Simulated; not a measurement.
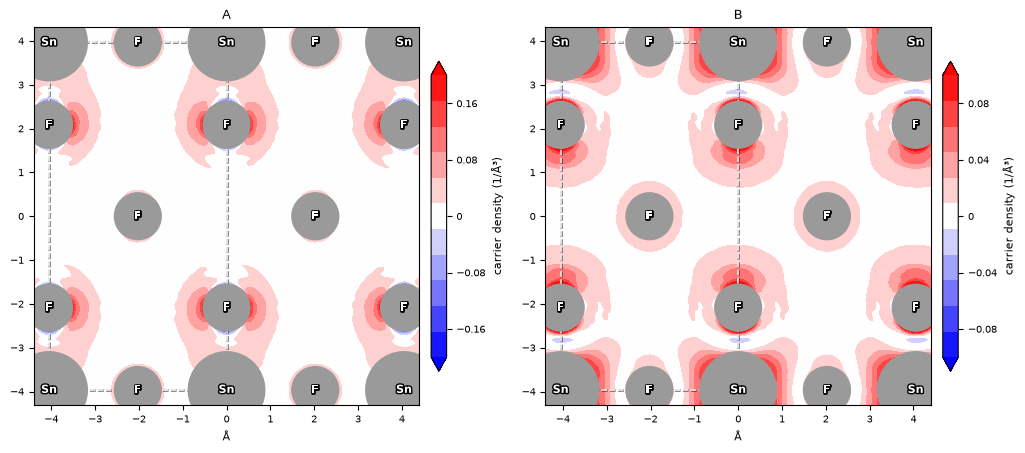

SnF$_{4}$, doped once with holes and once with electrons (0.2 e in the calculation's cell of 5 atoms, uniform background, atoms fixed). Each panel shows the carrier's density (positive where it sits) on the (010) plane of the conventional cell; grey discs cover the cores. Cores are masked to 0.9 Å (Sn) and 0.6 Å (F).

Space group I4/mmm; not relaxed (largest force 0.6 eV/Å); the calculation finds a residual pressure of about 8 GPa at this fixed cell.

Computed with an electronic-structure code, DFT PBE, scalar-relativistic, plane waves, PAW.

> Tell the hole from the electron.

A is the hole: outside the cores it is densest at the edge of the masked core of F; it divides as F about 90 % and Sn about 10 %. B is the electron: outside the cores it is densest at the edge of the masked core of F; it divides as F about 75 % and Sn about 25 %. Shares are sums over atomic cells sized by the Bader volumes, which fill 15 % (Sn) and 85 % (F) of the cell, so only an excess over these marks a preference; they are shares of the net change, screening included, and the band-edge orbitals themselves can be more concentrated.

Run times: 35 s (hole) and 34 s (electron), on 2 threads of Arm Neoverse N1, on a shared host.
